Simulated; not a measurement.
Geometry relaxation of AlN (part 2 of 2)

Continued. System: AlN (P6₃/mmc, 4 atoms in the cell). Method: DFT PBE, scalar-relativistic, plane waves, PAW, no spin polarisation; cutoff 420 eV, 12×12×2 k-mesh, Gaussian smearing of 0.1 eV. The structure was made by swapping elements on the sites of another compound; it need not be a known phase. It belongs to a series of runs on one base structure; here: B -> Al on all its sites, cell and atoms relaxed.

Geometry of the input (Å; fractional positions):
```
2.8688  0.0000  0.0000
-1.4344  2.4845  0.0000
0.0000  0.0000  9.5275
Al 0.3333  0.6667  0.2500
Al 0.6667  0.3333  0.7500
N  0.3333  0.6667  0.7500
N  0.6667  0.3333  0.2500
```

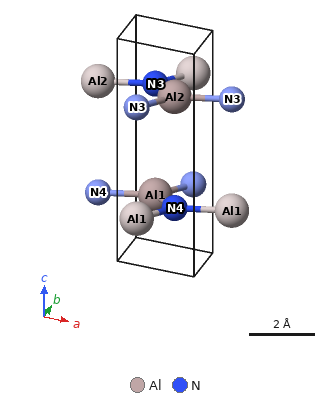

**Figure 1.** The geometry at step 8 of the log (ball-and-stick view of the cell of the calculation, seen slightly off an axis; neighbours outside the cell are drawn fainter; atoms are numbered from 1 in the order of the input).

**What the program printed, continued**
```
relax step  16: F+E_penalty+E_count = -1847.96412975 eV  Δ(F+E_penalty+E_count) = -1.871e-2 eV  max|allowed force component| = 1.480e-16 eV/Å  Δτ_max = 0.0000 Å  P = -0.622 GPa  Ω = 39.663 Å³  energy of the carried Pulay correction = +6.120e-2 eV  (5 SCF iters, dr2 threshold 4.00e-7 eV, accepted)
Crystal: 4 atoms, lattice volume = 39.555 Å³
preconditioner: auto → none  [insulator: Δε(μ)=3.271 eV  Ē_g=13.579 eV  σ=0.100 eV  W_gap=1.00  n_scr=8 (ndim 8)  ℏωp=23.6 eV  f_vac=0.000  D(μ)=0.00/eV (n_scr^D=0)  ε∞_Penn≈4.0]
SCF 17 converged in 4 iterations: F = -1847.964609 eV  dr2 = 1.37e-8
relax step  17: F+E_penalty+E_count = -1847.96460880 eV  Δ(F+E_penalty+E_count) = -4.791e-4 eV  max|allowed force component| = 1.434e-16 eV/Å  Δτ_max = 0.0000 Å  P = +0.009 GPa  Ω = 39.555 Å³  energy of the carried Pulay correction = +6.147e-2 eV  (4 SCF iters, dr2 threshold 4.00e-7 eV, accepted)
Basis set: ecut = 420 eV, 747 PW (Γ), exchange–correlation on 48×48×60 points (8 copies of the dense FFT grid, shifted against one another)
Initial wavefunctions: pseudopotential atomic-orbital guess (no wavefunctions were taken with the density)
preconditioner: auto → none  [insulator: Δε(μ)=3.265 eV  Ē_g=13.575 eV  σ=0.100 eV  W_gap=1.00  n_scr=8 (ndim 8)  ℏωp=23.6 eV  f_vac=0.000  D(μ)=0.00/eV (n_scr^D=0)  ε∞_Penn≈4.0]
SCF 18 converged in 6 iterations: F = -1848.047038 eV  dr2 = 1.60e-11
relax step  18: F+E_penalty+E_count = -1848.04703803 eV  Δ(F+E_penalty+E_count) = -8.243e-2 eV  max|allowed force component| = 1.920e-16 eV/Å  Δτ_max = 0.0000 Å  P = +2.139 GPa  Ω = 39.555 Å³  stress off target by 3.41e0 GPa  SCF on the basis re-selected at this cell (its energy is not comparable with the rows above)  (6 SCF iters)
basis re-selected at this cell: Δ(F+E_penalty+E_count) = -8.243e-2 eV, ΔP = +2.130 GPa vs the last step (what re-selecting the basis moved, of the pressure what is left beyond the Pulay correction that the steps carried, after the strain that the cell walked since its last selection, with what the two solves' SCF thresholds leave and, on support functions, any second-order correction that the steps lacked; it is no measure of the basis error at this ecutwfc). The dense FFT grid was sized anew with the basis: this SCF ran on 24×24×30 points, the steps before it on 20×20×64, so part of this shift can come from that change (see relax.cell in the input reference). This SCF's stress stands 3.41e0 GPa from its target on what of the cell is left free (relax.cell.stress_tol is 5.00e-1 GPa) and its largest allowed force component is 1.92e-16 eV/Å (relax.f_tol is 5.00e-2 eV/Å): not within both, so this SCF does not close the relaxation
Crystal: 4 atoms, lattice volume = 39.780 Å³
Basis set: ecut = 420 eV, 769 PW (Γ), exchange–correlation on 48×48×60 points (8 copies of the dense FFT grid, shifted against one another)
preconditioner: auto → none  [insulator: Δε(μ)=3.270 eV  Ē_g=13.522 eV  σ=0.100 eV  W_gap=1.00  n_scr=8 (ndim 8)  ℏωp=23.5 eV  f_vac=0.000  D(μ)=0.00/eV (n_scr^D=0)  ε∞_Penn≈4.0]
SCF 19 converged in 4 iterations: F = -1848.053634 eV  dr2 = 3.94e-7
relax step  19: F+E_penalty+E_count = -1848.05363433 eV  Δ(F+E_penalty+E_count) = -6.596e-3 eV  max|allowed force component| = 1.402e-16 eV/Å  Δτ_max = 0.0000 Å  P = +0.352 GPa  Ω = 39.780 Å³  energy of the carried Pulay correction = -8.508e-4 eV  (4 SCF iters, dr2 threshold 4.00e-7 eV, accepted)
preconditioner: auto → none  [insulator: Δε(μ)=3.260 eV  Ē_g=13.529 eV  σ=0.100 eV  W_gap=1.00  n_scr=8 (ndim 8)  ℏωp=23.5 eV  f_vac=0.000  D(μ)=0.00/eV (n_scr^D=0)  ε∞_Penn≈4.0]
SCF 20 converged in 4 iterations: F = -1848.054591 eV  dr2 = 3.49e-9
relax step  20: F+E_penalty+E_count = -1848.05459064 eV  Δ(F+E_penalty+E_count) = -9.563e-4 eV  max|allowed force component| = 1.402e-16 eV/Å  Δτ_max = 0.0000 Å  P = +0.404 GPa  Ω = 39.780 Å³  stress off target by 5.44e-1 GPa  SCF on the basis re-selected at this cell (its energy is not comparable with the rows above)  (4 SCF iters)
basis re-selected at this cell: Δ(F+E_penalty+E_count) = -9.563e-4 eV, ΔP = +0.052 GPa vs the last step (what re-selecting the basis moved, of the pressure what is left beyond the Pulay correction that the steps carried, after the strain that the cell walked since its last selection, with what the two solves' SCF thresholds leave and, on support functions, any second-order correction that the steps lacked; it is no measure of the basis error at this ecutwfc). This SCF's stress stands 5.44e-1 GPa from its target on what of the cell is left free (relax.cell.stress_tol is 5.00e-1 GPa) and its largest allowed force component is 1.40e-16 eV/Å (relax.f_tol is 5.00e-2 eV/Å): not within both, so this SCF does not close the relaxation
Crystal: 4 atoms, lattice volume = 39.847 Å³
preconditioner: auto → none  [insulator: Δε(μ)=3.251 eV  Ē_g=13.512 eV  σ=0.100 eV  W_gap=1.00  n_scr=8 (ndim 8)  ℏωp=23.5 eV  f_vac=0.000  D(μ)=0.00/eV (n_scr^D=0)  ε∞_Penn≈4.0]
SCF 21 converged in 4 iterations: F = -1848.054528 eV  dr2 = 8.40e-8
relax step  21: F+E_penalty+E_count = -1848.05452832 eV  Δ(F+E_penalty+E_count) = +6.232e-5 eV  max|allowed force component| = 1.330e-16 eV/Å  Δτ_max = 0.0000 Å  P = +0.005 GPa  Ω = 39.847 Å³  energy of the carried Pulay correction = -2.130e-4 eV  (4 SCF iters, dr2 threshold 4.00e-7 eV, accepted)
iter 1 solved again at ethr=1.73e-8 eV; its pass at ethr=3.10e-3 eV (dr2=2.77e-6 eV) is discarded
SCF iter   1: F=—  HF=-1848.055190 eV  |F-HF|=—  |Δ(HF+E_count)|=         —  Δρ=2.49e-5  dr2=1.36e-7  ethr=1.73e-8  ⟨swp⟩=3.1  Hψ=4173  notcnv=0
preconditioner: auto → none  [insulator: Δε(μ)=3.252 eV  Ē_g=13.515 eV  σ=0.100 eV  W_gap=1.00  n_scr=8 (ndim 8)  ℏωp=23.5 eV  f_vac=0.000  D(μ)=0.00/eV (n_scr^D=0)  ε∞_Penn≈4.0]
SCF iter   2: F=—  HF=-1848.054657 eV  |F-HF|=—  |Δ(HF+E_count)|=   5.33e-4  Δρ=1.44e-5  dr2=8.59e-8  ethr=8.49e-10  ⟨swp⟩=2.0  Hψ=760  notcnv=0
SCF iter   3: F=—  HF=-1848.054657 eV  |F-HF|=—  |Δ(HF+E_count)|=   1.22e-8  Δρ=6.41e-6  dr2=7.45e-9  ethr=5.37e-10  ⟨swp⟩=2.0  Hψ=691  notcnv=0
SCF iter   4: F=-1848.054657 eV  HF=-1848.054657 eV  |F-HF|=1.92e-10  |Δ(HF+E_count)|=   3.55e-9  Δρ=2.50e-6  dr2=1.30e-9  ethr=2.50e-11  ⟨swp⟩=4.2  Hψ=1529  notcnv=0
SCF 22 converged in 4 iterations: F = -1848.054657 eV  dr2 = 1.30e-9
relax step  22: F+E_penalty+E_count = -1848.05465706 eV  Δ(F+E_penalty+E_count) = -1.287e-4 eV  max|allowed force component| = 1.194e-16 eV/Å  Δτ_max = 0.0000 Å  P = +0.006 GPa  Ω = 39.847 Å³  stress off target by 1.40e-2 GPa  SCF on the basis re-selected at this cell (its energy is not comparable with the rows above)  (4 SCF iters)
basis re-selected at this cell: Δ(F+E_penalty+E_count) = -1.287e-4 eV, ΔP = +0.001 GPa vs the last step (what re-selecting the basis moved, of the pressure what is left beyond the Pulay correction that the steps carried, after the strain that the cell walked since its last selection, with what the two solves' SCF thresholds leave and, on support functions, any second-order correction that the steps lacked; it is no measure of the basis error at this ecutwfc). This SCF's stress stands 1.40e-2 GPa from its target on what of the cell is left free (relax.cell.stress_tol is 5.00e-1 GPa) and its largest allowed force component is 1.19e-16 eV/Å (relax.f_tol is 5.00e-2 eV/Å): within both
SCF converged after 4 iterations
Free energy (F): -1848.054657 eV
Harris-Foulkes:  -1848.054657 eV  (|F-HF|=1.92e-10)
Internal energy: -1848.054657 eV  (E = F + TS)
E sigma→0 (E₀):  -1848.054657 eV
Fermi energy:    10.599388 eV
--- Per-component energies (eV) ---
  E_band       = 40.264373
  E_kinetic    = 320.434214
  E_local      = -434.682690  (includes V_loc(G=0)·N_el)
  E_nonlocal   = 109.410345
  E_hartree    = 154.007778
  E_xc         = -204.332490
  E_vxc        = -216.940603  (∫ρ·V_xc dr)
  E_paw        = -1189.722026  (= ΣΔE_a)
  E_vpaw       = -45.972265  (= ΣTr[D̂ρ^β])
  E_aug_tail   = 0.000196  (compensation charges beyond the density's cutoff)
  E_ewald      = -603.169983
  E_smearing   = -0.000000  (= −TS)
  E_closure    = 0.000000  (closes the sum)
  Σ components = -1848.054657   (vs F -1848.054657, Δ=0.00e0)
--- Forces (eV/Å), atoms counted from 1 ---
  atom   1  Al    -0.00000000     0.00000000    -0.00000000
  atom   2  Al     0.00000000    -0.00000000     0.00000000
  atom   3  N     -0.00000000    -0.00000000     0.00000000
  atom   4  N      0.00000000     0.00000000    -0.00000000
  max |Σ_I F_I| component: 1.39e-17 eV/Å
--- Stress (GPa, compression-positive) ---
        0.013956       0.000000      -0.000000
        0.000000       0.013956       0.000000
       -0.000000       0.000000      -0.009147
  P = ⅓ Tr σ = 0.0063 GPa (0.063 kbar)
--- Band table (eV; the first three rows and the last of 38) ---
  k-point 0: bands = ["-7.7792", "-4.1694", "2.1397", "5.7152", "5.7152", "7.3759", "7.3759", "8.9735", "12.2253", "13.3751", "17.2157", "17.2157"]
  k-point 1: bands = ["-6.3563", "-6.3563", "5.2560", "5.2560", "6.5061", "6.5061", "6.5061", "6.5061", "14.6237", "14.6237", "17.4005", "17.4005"]
  k-point 2: bands = ["-7.7003", "-4.1667", "2.2247", "5.4231", "5.5980", "7.0770", "7.4207", "8.8400", "12.6070", "13.6844", "16.8707", "17.4274"]
  k-point 37: bands = ["-5.0525", "-5.0525", "2.1462", "2.1462", "3.8692", "3.8692", "8.1636", "8.1636", "15.8470", "15.8470", "17.0070", "17.0070"]
--- Relaxed structure (19 steps of the walk, 19 accepted, 3 SCFs on fresh bases) ---
  F+E_penalty+E_count = -1848.05465706 eV   max|allowed force component| = 1.194e-16 eV/Å   (the final SCF, on the basis selected at the relaxed cell)
  cell:  # Å, volume = 39.8471 Å³
    - [3.315645421175676, 3.3363991050149264e-11, -1.0701514692954868e-32]
    - [-1.657822710616732, 2.871433164663008, -5.400164816634663e-33]
    - [-4.453588722734081e-32, -4.1827940370891945e-32, 4.185328465397344]
  atoms:
    - { symbol: Al, position: [0.3333333333333333, 0.6666666666666666, 0.25] }
    - { symbol: Al, position: [0.6666666666666665, 0.3333333333333333, 0.75] }
    - { symbol: N, position: [0.3333333333333333, 0.6666666666666666, 0.75] }
    - { symbol: N, position: [0.6666666666666665, 0.3333333333333333, 0.25] }
```

**Trajectory as extended XYZ (Å, eV, eV/Å), 22 frames, from step=1 to step=22**
```
4
Lattice="2.8688 0.0000 0.0000 -1.4344 2.4845 0.0000 0.0000 0.0000 9.5275" Properties=species:S:1:pos:R:3:forces:R:3 step=1 energy=-1844.57994 pressure_GPa=37.36
Al    0.0000    1.6563    2.3819    0.0000   0.0000   0.0000
Al    1.4344    0.8282    7.1456    0.0000   0.0000   0.0000
N     0.0000    1.6563    7.1456    0.0000   0.0000   0.0000
N     1.4344    0.8282    2.3819    0.0000   0.0000   0.0000
4
Lattice="2.9772 0.0000 0.0000 -1.4886 2.5783 0.0000 0.0000 0.0000 9.4572" Properties=species:S:1:pos:R:3:forces:R:3 step=2 energy=-1845.89879 pressure_GPa=17.81
Al    0.0000    1.7189    2.3643    0.0000   0.0000   0.0000
Al    1.4886    0.8594    7.0929    0.0000   0.0000   0.0000
N     0.0000    1.7189    7.0929    0.0000   0.0000   0.0000
N     1.4886    0.8594    2.3643    0.0000   0.0000   0.0000
4
Lattice="3.0835 0.0000 0.0000 -1.5417 2.6704 0.0000 0.0000 0.0000 9.2076" Properties=species:S:1:pos:R:3:forces:R:3 step=3 energy=-1846.42341 pressure_GPa=3.88
Al    0.0000    1.7803    2.3019    0.0000   0.0000   0.0000
Al    1.5417    0.8901    6.9057    0.0000   0.0000   0.0000
N     0.0000    1.7803    6.9057    0.0000   0.0000   0.0000
N     1.5417    0.8901    2.3019    0.0000   0.0000   0.0000
4
Lattice="3.1173 0.0000 0.0000 -1.5586 2.6996 0.0000 0.0000 0.0000 8.9146" Properties=species:S:1:pos:R:3:forces:R:3 step=4 energy=-1846.47163 pressure_GPa=0.28
Al    0.0000    1.7998    2.2287    0.0000   0.0000   0.0000
Al    1.5586    0.8999    6.6860    0.0000   0.0000   0.0000
N     0.0000    1.7998    6.6860    0.0000   0.0000   0.0000
N     1.5586    0.8999    2.2287    0.0000   0.0000   0.0000
4
Lattice="3.1316 0.0000 0.0000 -1.5658 2.7120 0.0000 0.0000 0.0000 8.5160" Properties=species:S:1:pos:R:3:forces:R:3 step=5 energy=-1846.49426 pressure_GPa=-1.19
Al    0.0000    1.8080    2.1290    0.0000   0.0000   0.0000
Al    1.5658    0.9040    6.3870    0.0000   0.0000   0.0000
N     0.0000    1.8080    6.3870    0.0000   0.0000   0.0000
N     1.5658    0.9040    2.1290    0.0000   0.0000   0.0000
4
Lattice="3.1342 0.0000 0.0000 -1.5671 2.7143 0.0000 0.0000 0.0000 8.0512" Properties=species:S:1:pos:R:3:forces:R:3 step=6 energy=-1846.53095 pressure_GPa=-1.46
Al    0.0000    1.8095    2.0128    0.0000   0.0000   0.0000
Al    1.5671    0.9048    6.0384    0.0000   0.0000   0.0000
N     0.0000    1.8095    6.0384    0.0000   0.0000   0.0000
N     1.5671    0.9048    2.0128    0.0000   0.0000   0.0000
4
Lattice="3.1353 0.0000 0.0000 -1.5677 2.7153 0.0000 0.0000 0.0000 7.5865" Properties=species:S:1:pos:R:3:forces:R:3 step=7 energy=-1846.58366 pressure_GPa=-1.59
Al    0.0000    1.8102    1.8966    0.0000   0.0000   0.0000
Al    1.5677    0.9051    5.6899    0.0000   0.0000   0.0000
N     0.0000    1.8102    5.6899    0.0000   0.0000   0.0000
N     1.5677    0.9051    1.8966    0.0000   0.0000   0.0000
4
Lattice="3.1365 0.0000 0.0000 -1.5682 2.7163 0.0000 0.0000 0.0000 7.1215" Properties=species:S:1:pos:R:3:forces:R:3 step=8 energy=-1846.65867 pressure_GPa=-1.66
Al    0.0000    1.8108    1.7804    0.0000   0.0000   0.0000
Al    1.5682    0.9054    5.3411    0.0000   0.0000   0.0000
N     0.0000    1.8108    5.3411    0.0000   0.0000   0.0000
N     1.5682    0.9054    1.7804    0.0000   0.0000   0.0000
4
Lattice="3.1386 0.0000 0.0000 -1.5693 2.7181 0.0000 0.0000 0.0000 6.6563" Properties=species:S:1:pos:R:3:forces:R:3 step=9 energy=-1846.76423 pressure_GPa=-1.69
Al    0.0000    1.8121    1.6641    0.0000   0.0000   0.0000
Al    1.5693    0.9060    4.9922    0.0000   0.0000   0.0000
N     0.0000    1.8121    4.9922    0.0000   0.0000   0.0000
N     1.5693    0.9060    1.6641    0.0000   0.0000   0.0000
4
Lattice="3.1425 0.0000 0.0000 -1.5712 2.7215 0.0000 0.0000 0.0000 6.1910" Properties=species:S:1:pos:R:3:forces:R:3 step=10 energy=-1846.91115 pressure_GPa=-1.63
Al    0.0000    1.8143    1.5477    0.0000   0.0000   0.0000
Al    1.5712    0.9072    4.6432    0.0000   0.0000   0.0000
N     0.0000    1.8143    4.6432    0.0000   0.0000   0.0000
N     1.5712    0.9072    1.5477    0.0000   0.0000   0.0000
4
Lattice="3.1490 0.0000 0.0000 -1.5745 2.7271 0.0000 0.0000 0.0000 5.7265" Properties=species:S:1:pos:R:3:forces:R:3 step=11 energy=-1847.11158 pressure_GPa=-1.29
Al    0.0000    1.8181    1.4316    0.0000   0.0000   0.0000
Al    1.5745    0.9090    4.2949    0.0000   0.0000   0.0000
N     0.0000    1.8181    4.2949    0.0000   0.0000   0.0000
N     1.5745    0.9090    1.4316    0.0000   0.0000   0.0000
4
Lattice="3.1591 0.0000 0.0000 -1.5796 2.7359 0.0000 0.0000 0.0000 5.2620" Properties=species:S:1:pos:R:3:forces:R:3 step=12 energy=-1847.37269 pressure_GPa=-0.18
Al    0.0000    1.8239    1.3155    0.0000   0.0000   0.0000
Al    1.5796    0.9120    3.9465    0.0000   0.0000   0.0000
N     0.0000    1.8239    3.9465    0.0000   0.0000   0.0000
N     1.5796    0.9120    1.3155    0.0000   0.0000   0.0000
4
Lattice="3.1734 0.0000 0.0000 -1.5867 2.7483 0.0000 0.0000 0.0000 4.7996" Properties=species:S:1:pos:R:3:forces:R:3 step=13 energy=-1847.66677 pressure_GPa=3.07
Al    0.0000    1.8322    1.1999    0.0000   0.0000   0.0000
Al    1.5867    0.9161    3.5997    0.0000   0.0000   0.0000
N     0.0000    1.8322    3.5997    0.0000   0.0000   0.0000
N     1.5867    0.9161    1.1999    0.0000   0.0000   0.0000
4
Lattice="3.2020 0.0000 0.0000 -1.6010 2.7730 0.0000 0.0000 0.0000 4.3378" Properties=species:S:1:pos:R:3:forces:R:3 step=14 energy=-1847.87894 pressure_GPa=10.05
Al    0.0000    1.8487    1.0845    0.0000   0.0000   0.0000
Al    1.6010    0.9243    3.2534    0.0000   0.0000   0.0000
N     0.0000    1.8487    3.2534    0.0000   0.0000   0.0000
N     1.6010    0.9243    1.0845    0.0000   0.0000   0.0000
4
Lattice="3.2542 0.0000 0.0000 -1.6271 2.8183 0.0000 0.0000 0.0000 4.1986" Properties=species:S:1:pos:R:3:forces:R:3 step=15 energy=-1847.94542 pressure_GPa=6.56
Al    0.0000    1.8788    1.0497    0.0000   0.0000   0.0000
Al    1.6271    0.9394    3.1490    0.0000   0.0000   0.0000
N     0.0000    1.8788    3.1490    0.0000   0.0000   0.0000
N     1.6271    0.9394    1.0497    0.0000   0.0000   0.0000
4
Lattice="3.2903 0.0000 0.0000 -1.6452 2.8495 0.0000 0.0000 0.0000 4.2304" Properties=species:S:1:pos:R:3:forces:R:3 step=16 energy=-1847.96413 pressure_GPa=-0.62
Al    0.0000    1.8997    1.0576    0.0000   0.0000   0.0000
Al    1.6452    0.9498    3.1728    0.0000   0.0000   0.0000
N     0.0000    1.8997    3.1728    0.0000   0.0000   0.0000
N     1.6452    0.9498    1.0576    0.0000   0.0000   0.0000
4
Lattice="3.2870 0.0000 0.0000 -1.6435 2.8467 0.0000 0.0000 0.0000 4.2272" Properties=species:S:1:pos:R:3:forces:R:3 step=17 energy=-1847.96461 pressure_GPa=0.01
Al    0.0000    1.8978    1.0568    0.0000   0.0000   0.0000
Al    1.6435    0.9489    3.1704    0.0000   0.0000   0.0000
N     0.0000    1.8978    3.1704    0.0000   0.0000   0.0000
N     1.6435    0.9489    1.0568    0.0000   0.0000   0.0000
4
Lattice="3.2870 0.0000 0.0000 -1.6435 2.8467 0.0000 0.0000 0.0000 4.2272" Properties=species:S:1:pos:R:3:forces:R:3 step=18 energy=-1848.04704 pressure_GPa=2.14
Al    0.0000    1.8978    1.0568    0.0000   0.0000   0.0000
Al    1.6435    0.9489    3.1704    0.0000   0.0000   0.0000
N     0.0000    1.8978    3.1704    0.0000   0.0000   0.0000
N     1.6435    0.9489    1.0568    0.0000   0.0000   0.0000
4
Lattice="3.3118 0.0000 0.0000 -1.6559 2.8681 0.0000 0.0000 0.0000 4.1881" Properties=species:S:1:pos:R:3:forces:R:3 step=19 energy=-1848.05363 pressure_GPa=0.35
Al    0.0000    1.9121    1.0470    0.0000   0.0000   0.0000
Al    1.6559    0.9560    3.1410    0.0000   0.0000   0.0000
N     0.0000    1.9121    3.1410    0.0000   0.0000   0.0000
N     1.6559    0.9560    1.0470    0.0000   0.0000   0.0000
4
Lattice="3.3118 0.0000 0.0000 -1.6559 2.8681 0.0000 0.0000 0.0000 4.1881" Properties=species:S:1:pos:R:3:forces:R:3 step=20 energy=-1848.05459 pressure_GPa=0.40
Al    0.0000    1.9121    1.0470    0.0000   0.0000   0.0000
Al    1.6559    0.9560    3.1410    0.0000   0.0000   0.0000
N     0.0000    1.9121    3.1410    0.0000   0.0000   0.0000
N     1.6559    0.9560    1.0470    0.0000   0.0000   0.0000
4
Lattice="3.3156 0.0000 0.0000 -1.6578 2.8714 0.0000 0.0000 0.0000 4.1853" Properties=species:S:1:pos:R:3:forces:R:3 step=21 energy=-1848.05453 pressure_GPa=0.01
Al    0.0000    1.9143    1.0463    0.0000   0.0000   0.0000
Al    1.6578    0.9571    3.1390    0.0000   0.0000   0.0000
N     0.0000    1.9143    3.1390    0.0000   0.0000   0.0000
N     1.6578    0.9571    1.0463    0.0000   0.0000   0.0000
4
Lattice="3.3156 0.0000 0.0000 -1.6578 2.8714 0.0000 0.0000 0.0000 4.1853" Properties=species:S:1:pos:R:3:forces:R:3 step=22 energy=-1848.05466 pressure_GPa=0.01
Al    0.0000    1.9143    1.0463    0.0000   0.0000   0.0000
Al    1.6578    0.9571    3.1390    0.0000   0.0000   0.0000
N     0.0000    1.9143    3.1390    0.0000   0.0000   0.0000
N     1.6578    0.9571    1.0463    0.0000   0.0000   0.0000
```

**Results in brief**

```json
{"quantity": "outcome", "value": "converged"}
{"quantity": "space group (tolerance 0.01 Å)", "value": "P6₃/mmc (194)"}
{"quantity": "electrons treated", "value": "16"}
{"quantity": "free energy", "value": "−1848.0547 eV"}
{"quantity": "Fermi energy", "value": "10.599 eV"}
{"quantity": "gap on the k-point mesh", "value": "3.25 eV"}
{"quantity": "pressure", "value": "0.01 GPa"}
{"quantity": "final volume", "value": "39.85 Å³"}
{"quantity": "largest force (length of the vector) at the end", "value": "under 0.001 eV/Å"}
{"quantity": "final cell", "value": "a = 3.316 Å, b = 3.316 Å, c = 4.185 Å, α = 90.00°, β = 90.00°, γ = 120.00°"}
{"quantity": "hardware", "value": "1 thread of AMD EPYC (Zen 3), 32 GiB of memory available, shared host"}
{"quantity": "wall time", "value": "27 s"}
{"quantity": "peak memory", "value": "0.37 GiB"}
```
